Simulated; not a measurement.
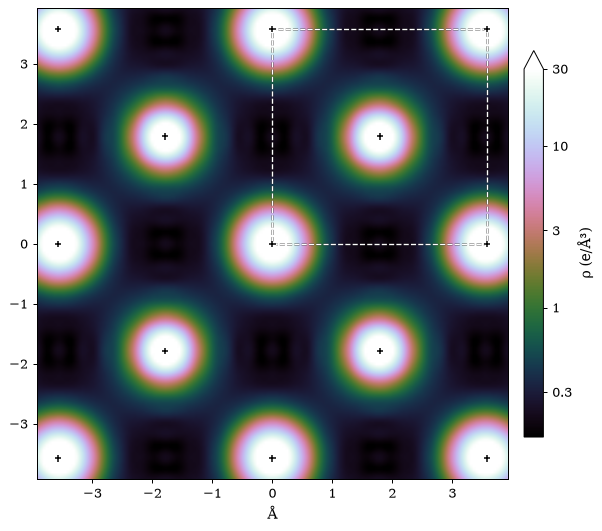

The valence electron density on a plane through atoms (crosses mark nuclei in the plane).

All numbers below come from DFT PBE, scalar-relativistic, plane waves, PAW.

Candidates:
A. Ni3Ge, a = 3.58 Å, b = 3.58 Å, c = 3.58 Å, α = 90.00°, β = 90.00°, γ = 90.00°. Space group Pm-3m; a structure from a database of computed crystals, not necessarily the ambient phase; computed without spin polarisation.
B. NbSb2, a = 5.49 Å, b = 7.34 Å, c = 7.57 Å, α = 104.03°, β = 92.19°, γ = 109.53°. Space group C2/m; a structure from a database of computed crystals, not necessarily the ambient phase.
C. AlN, a = 3.13 Å, b = 3.13 Å, c = 5.02 Å, α = 90.00°, β = 90.00°, γ = 120.00°. Space group P6₃mc.

Which candidate gave the map?

Candidate A: Ni3Ge on the (100) plane of the conventional cell, which holds Ni and Ge. Ni–Ge (2.53 Å): ρ is about 0.34 e/Å³ halfway.

Cost: 3 timed runs behind this (inputs of 4 to 12 atoms) needed 3.8 s to 10 min of wall time each, on 1 to 4 threads of various Arm Neoverse and Intel Xeon processors. The hosts were shared with other jobs. The program was a development build.
